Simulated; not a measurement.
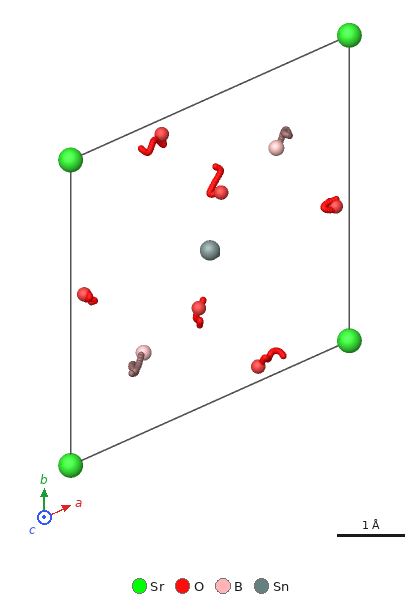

Molecular dynamics of a 10-atom cell of SrSnB$_{2}$O$_{6}$ (set up in R-3), 60 fs long. Dots mark each atom's position at evenly spaced times, in the colour of its element; spheres stand at the starting positions. Seen along the c axis in the reduced simulation cell.

These are results of DFT, PAW plane waves, PBE, not measurements. Settings: plane-wave cutoff 420 eV; k-point mesh 4 × 4 × 3; Fermi-Dirac smearing 0.1 eV; Langevin thermostat (NVT); set temperature 600 K; time step 1 fs.

### What do the traces tell about the motion?

Root-mean-square distances from the starting positions over the second half, with the common drift of all atoms taken out: B 0.44 Å, O 0.29 Å, Sr 0.10 Å, Sn 0.09 Å. The run lasts only 60 fs, too short to tell vibration from diffusion. Over the second half the temperature averages 1217 K (spread ±298 K). That is above the set 600 K, because the structure releases potential energy faster than the thermostat removes it. The potential energy in the second half lies on average 149 meV per atom below the first frame.

The run took of the order of 10 core-minutes on a shared host.
